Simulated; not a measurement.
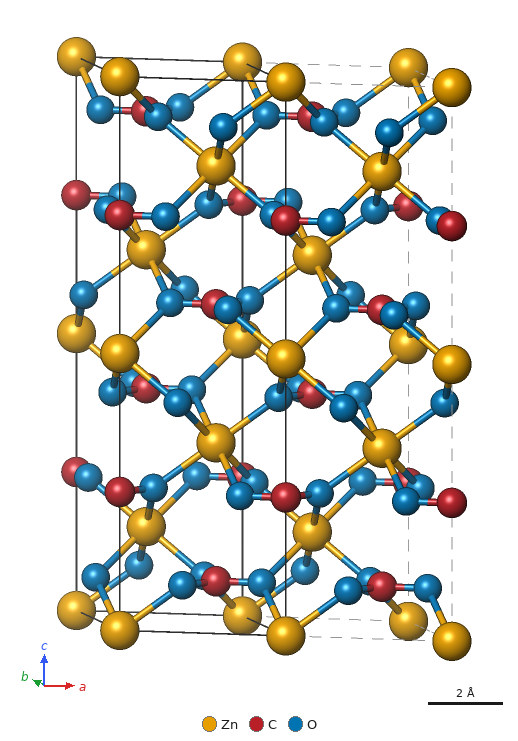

A ball-and-stick rendering, viewed slightly off an axis. A block of 2×1×1 cells is shown, with one conventional unit cell in solid outline.

Contacts drawn as bonds: C–O up to 1.65 Å, O–Zn up to 2.44 Å (cut-off distances).

The composition is ZnCO3.

What lies around Zn?

Six O in an octahedral arrangement at about 2.1 Å.

What is O bonded to?

Each O has two Zn and one C in a distorted trigonal planar arrangement (about 2.1 Å to Zn, 1.3 Å to C).

Describe the connectivity.

The bonds build a three-dimensional framework.

The initial geometry was a structure listed in the Materials Project. Earlier steps of the study may have refined or changed the cell and positions. The program was used for an electronic-structure calculation on it.

Timing: the run behind this (10 atoms in its input) took 25 s (wall time) on 4 threads (processor not recorded). The program was a development build.
